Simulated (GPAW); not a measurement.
# Si (I4_1/amd) in GPAW: single point with r2SCAN

Aim: the single point of Si with r2SCAN.

All numbers are computed with GPAW 26.7.0; they aren't measurements. Logs are shortened: lines on timing, memory, paths and dates and some standing lists are left out, and cuts for length are marked. The log counts tension as positive stress, the text compression.

## (1) The crystal as given

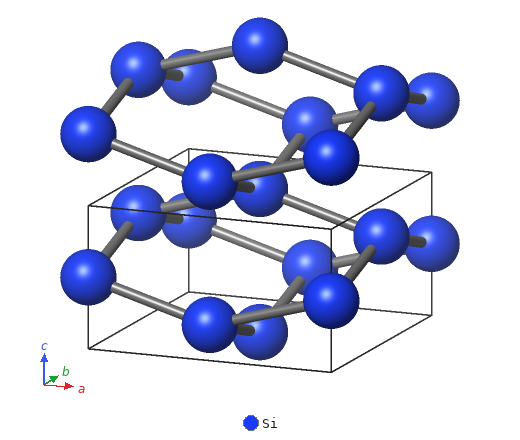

The structure, seen slightly off an axis (silicon blue).

This isn't the form of Si at room conditions, which is diamond.

## (2) Single point, r2SCAN

Input file run.py:

```python
import spglib
from ase import Atoms
from ase.dft.bandgap import bandgap
from ase.io import read, write
from ase.units import GPa
from gpaw import GPAW, PW

atoms = read('Si.cif')
cell, positions, numbers = spglib.find_primitive(
    (atoms.cell[:], atoms.get_scaled_positions(), atoms.numbers), symprec=1e-4)
atoms = Atoms(numbers, cell=cell, scaled_positions=positions, pbc=True)

calc = GPAW(mode=PW(400),
            xc='MGGA_X_R2SCAN+MGGA_C_R2SCAN',
            kpts={'size': (9, 9, 9), 'gamma': True},
            occupations={'name': 'fermi-dirac', 'width': 0.05},
            nbands=11,
            maxiter=120,
            txt='gpaw.txt')
atoms.calc = calc
energy = atoms.get_potential_energy()
forces = atoms.get_forces()
stress = atoms.get_stress()
calc.write('gs.gpw')
write('result.traj', atoms)
print(f'Energy: {energy:.6f} eV')
print('Forces (eV/A):')
print(forces.round(4))
print('Stress (GPa):', (stress / GPa).round(3))
print('Fermi level:', round(calc.get_fermi_level(), 4), 'eV')
print(f'Gap: {bandgap(calc)[0]:.4f} eV, direct: {bandgap(calc, direct=True)[0]:.4f} eV')
```

Input file Si.cif:

```cif
data_Si
_cell_length_a 4.74274461
_cell_length_b 4.74274461
_cell_length_c 2.65853078
_cell_angle_alpha 90.00000000
_cell_angle_beta 90.00000000
_cell_angle_gamma 90.00000000
_space_group_name_H-M_alt 'I4_1/amd'
_space_group_name_Hall 'I 4bw 2bw -1bw'
_space_group_IT_number 141
loop_
_space_group_symop_operation_xyz
'x,y,z'
'-y,x+1/2,z+1/4'
'-x+1/2,-y+1/2,z+1/2'
'y+1/2,-x,z+3/4'
'x,-y+1/2,-z+1/4'
'-y,-x,-z'
'-x+1/2,y,-z+3/4'
'y+1/2,x+1/2,-z+1/2'
'-x,-y+1/2,-z+1/4'
'y,-x,-z'
'x+1/2,y,-z+3/4'
'-y+1/2,x+1/2,-z+1/2'
'-x,y,z'
'y,x+1/2,z+1/4'
'x+1/2,-y+1/2,z+1/2'
'-y+1/2,-x,z+3/4'
'x+1/2,y+1/2,z+1/2'
'-y+1/2,x,z+3/4'
'-x,-y,z'
'y,-x+1/2,z+1/4'
'x+1/2,-y,-z+3/4'
'-y+1/2,-x+1/2,-z+1/2'
'-x,y+1/2,-z+1/4'
'y,x,-z'
'-x+1/2,-y,-z+3/4'
'y+1/2,-x+1/2,-z+1/2'
'x,y+1/2,-z+1/4'
'-y,x,-z'
'-x+1/2,y+1/2,z+1/2'
'y+1/2,x,z+3/4'
'x,-y,z'
'-y,-x+1/2,z+1/4'
loop_
_atom_site_label
_atom_site_type_symbol
_atom_site_symmetry_multiplicity
_atom_site_Wyckoff_symbol
_atom_site_fract_x
_atom_site_fract_y
_atom_site_fract_z
_atom_site_occupancy
Si1 Si 4 b 0.0000000000 0.0000000000 0.5000000000 1
```

Potentials or basis: GPAW PAW data sets (gpaw-data 1.2.1), pw.

Launch:

```bash
OMP_NUM_THREADS=1 python run.py
```

gpaw.txt:

```text
__  _  _
 | _ |_)|_||  |
 |__||  | ||/\| - 26.7.0

Input parameters:
  mode=PW(ecut=400.0),
  kpts=MonkhorstPack(size=(9, 9, 9), gamma=True),
  maxiter=120,
  nbands=11,
  occupations=Occupations(name='fermi-dirac', width=0.05),
  xc=XC(name='MGGA_X_R2SCAN+MGGA_C_R2SCAN')

Diagonalizing LCAO Hamiltonian
Converting LCAO to pw mode

       Si    Si

Atoms  # Å, Bohr magnetons
|   | symbol |        x |        y |        z |    initial magnetic moments |
|---|--------|----------|----------|----------|-----------------------------|
| 0 |     Si | 0.000000 | 0.000000 | 1.329265 | ( 0.0000,  0.0000,  0.0000) |
| 1 |     Si | 2.371372 | 0.000000 | 0.664633 | ( 0.0000,  0.0000,  0.0000) |

Unit cell  # Å
| periodic |         x |         y |         z |  lengths |     angles |
|----------|-----------|-----------|-----------|----------|------------|
|      yes | -2.371372 |  2.371372 |  1.329265 | 3.607459 |  97.803451 |
|      yes |  2.371372 | -2.371372 |  1.329265 | 3.607459 |  97.803451 |
|      yes |  2.371372 |  2.371372 | -1.329265 | 3.607459 | 136.756567 |

Number of symmetries: 8
Symmetry operations  # r_c * U_cc + t_c -> r_c
|   | kind |            matrix            |
|---|------|------------------------------|
| 0 |  σ   |  1, 1, 1,  0, 0,-1,  0,-1, 0 |
| 1 |  E   |  1, 0, 0,  0, 1, 0,  0, 0, 1 |
| 2 |  C2  |  0, 1, 0,  1, 0, 0, -1,-1,-1 |
| 3 |  S4  |  0, 0, 1, -1,-1,-1,  0, 1, 0 |
| 4 |  σ   |  0, 0,-1,  1, 1, 1, -1, 0, 0 |
| 5 |  C2  |  0,-1, 0, -1, 0, 0,  0, 0,-1 |
| 6 |  C2  | -1, 0, 0,  0,-1, 0,  1, 1, 1 |
| 7 |  S4  | -1,-1,-1,  0, 0, 1,  1, 0, 0 |

BZ-sampling:
  Number of BZ points: 729
  Number of IBZ points: 75

  Monkhorst-Pack size: [9, 9, 9]
  Monkhorst-Pack shift: [0, 0, 0]

K-points  # in reciprocal-cell coordinates
|     |                                coordinates |     weight |
|-----|--------------------------------------------|------------|
|   0 | (  0.00000000,   0.00000000,   0.00000000) | 0.00137174 |
|   1 | (  0.11111111,  -0.11111111,   0.00000000) | 0.00548697 |
|   2 | (  0.11111111,  -0.11111111,   0.11111111) | 0.00548697 |
|   3 | (  0.11111111,   0.00000000,   0.00000000) | 0.01097394 |
|   4 | (  0.11111111,   0.11111111,  -0.11111111) | 0.00274348 |
|   5 | (  0.22222222,  -0.22222222,   0.00000000) | 0.00548697 |
|   6 | (  0.22222222,  -0.22222222,   0.11111111) | 0.01097394 |
|   7 | (  0.22222222,  -0.22222222,   0.22222222) | 0.00548697 |
|   8 | (  0.22222222,  -0.11111111,   0.00000000) | 0.02194787 |
|   9 | (  0.22222222,  -0.11111111,   0.11111111) | 0.01097394 |
| ... |                                            |            |
|  74 | (  0.44444444,   0.44444444,   0.44444444) | 0.01097394 |

Plane wave coefficients: 553
Cutoff: 400.0 eV

Spin-components: 1 (collinear spins)
Bands:           11
Projectors:      10
Spin-degeneracy: 2
Datatype:        complex128

Parallelization:
  kpt:    1
  domain: 1
  band:   1

Density:
  Valence electrons: 8.0
  Components: 1
  Grid points: [18 18 18]
  Charge: 0.0  # |e|

Potential:
  Grid points: [18 18 18]

species:
  Si:
    name:    Silicon
    Z:       14.0
    valence: 4
    core:    10
    charge:  0.0  # [|e|]
    compensation charges:
      type: gauss
      rc: 0.33  # [Å]
      lmax: 2
    cutoffs:
      filter: 1.86  # [Å]
      core: 2.06  # [Å]
    projectors
    | kind |    occ | energy [eV] | rcut [Å] |
    |------|--------|-------------|----------|
    |   3s |  2.000 |     -10.812 |    1.058 |
    |   3p |  2.000 |      -4.081 |    1.058 |
    |    s |        |      16.399 |    1.058 |
    |    p |        |      23.130 |    1.058 |
    |    d |        |       0.000 |    1.058 |

    Using partial waves for Si as LCAO basis

Reference energy: -15772.688500  # eV

eigensolver:
  PPCG
  Converge bands: occupied
  niter=2

density mixing:
  MSR1-Mixer
  Pratt-step length: 0.05
  Maximum mixing coefficient: 0.75
  Old densities: 10
  SVD Regularization: 0.005
  Good broyden scale: 1.0
  Trust region scale: 1.0
  Backstep threshold: 4.0
  History deletion threshold: 6.0
  Fourier metric: weight=20.0, sigma=0.015

occupation numbers:
  Fermi-Dirac:
    width: 0.0500  # eV

poisson solver:
  ecut: 3200.0  # eV

xc functional:
  name: MGGA_X_R2SCAN+MGGA_C_R2SCAN with 2 nearest neighbor stencil

convergence criteria:
- Maximum [total energy] change in last 3 cyles: 0.0005 eV / valence electron
- Maximum integral of absolute [dens]ity change: 0.0001 electrons / valence electron
- Maximum integral of absolute [eigenst]ate change: 4e-08 eV^2 / valence electron
maximum number of iterations: 120

SCF iterations
|iter     | |      energy | eigst |  dens |
|---------|-|-------------|-------|-------|
|iter:   1| |  -17.345172 | -0.12 |       |
|iter:   2| |  -16.357278 | -1.65 | -1.09 |
|iter:   3| |-494019.105197 | +5.60 | -1.08 |
|iter:   4| |   -2.856368 | +2.87 | +2.20 |
|iter:   5| |  -16.363790 | +0.53 | -0.96 |
|iter:   6| |  -16.434961 | -2.06 | -1.60 |
|iter:   7| |  -16.438165 | -4.21 | -1.67 |
|iter:   8| |  -16.439552 | -3.93 | -1.92 |
|iter:   9| |  -16.439582c| -6.11 | -2.34 |
|iter:  10| |  -16.439716c| -5.46 | -2.51 |
|iter:  11| |  -16.439722c| -7.14 | -3.35 |
|iter:  12| |  -16.439724c| -7.59c| -3.64 |
|iter:  13| |  -16.439724c| -8.94c| -4.42c|

Converged in 13 steps
Energy contributions relative to reference atoms: (reference = -15772.688500)

Energy contributions:
  Kinetic:           7.424456
  Coulomb:          -4.384319
  Zero:             -0.048816
  External:          0.000000
  Xc:              -19.428804
  Entropy:          -0.004482
  Spinorbit:         0.000000
  ----------------------------
  Free energy:     -16.441965
  Extrapolated:    -16.439724

dipole moment: (-0.834682, -9.469458, 2.887973)  # |e|*Ang

Fermi level: 8.730
Eigenvalues  # (at kpt = [0.000, 0.000, 0.000])
| band index |      eig [eV] | occ [0-2] |
|------------|---------------|-----------|
|          0 |        -5.962 |     2.000 |
|          1 |         6.048 |     2.000 |
|          2 |         6.048 |     2.000 |
|          3 |         7.030 |     2.000 |
|          4 |        10.569 |     0.000 |
|          5 |        16.652 |     0.000 |
|          6 |        18.417 |     0.000 |
|          7 |        18.417 |     0.000 |
|          8 |        18.481 |     0.000 |
|          9 |        19.543 |     0.000 |
|         10 |        20.202 |     0.000 |

No gap
No difference between direct/indirect transitions

Forces  # eV/Ang
|        x |        y |       z |
|----------|----------|---------|
|  0.00000 |  0.00000 | 0.00000 |  # Si   0
| -0.00000 | -0.00000 | 0.00000 |  # Si   1

Stress tensor  # eV/Ang^3
|         x |         y |         z |
|-----------|-----------|-----------|
| -0.021132 |  0.000000 |  0.000000 |
|  0.000000 | -0.021132 | -0.000000 |
|  0.000000 | -0.000000 | -0.015881 |

# Writing to gs.gpw (mode='')
```

Run time: 48 s. Hardware: 1 thread of Arm Neoverse V2, shared host; peak memory 0.16 GiB.

These settings aren't checked as converged: the numbers below hold their error.

Results:

- Free energy: -16.4420 eV
- Pressure: 3.1 GPa
- Band gap on the k mesh: none (metal or under the smearing width)

Caveat: the cutoff is short for stress and forces, so pressures can be off by a GPa or more; the PAW data sets were made with another functional, which shifts forces and pressure a little.
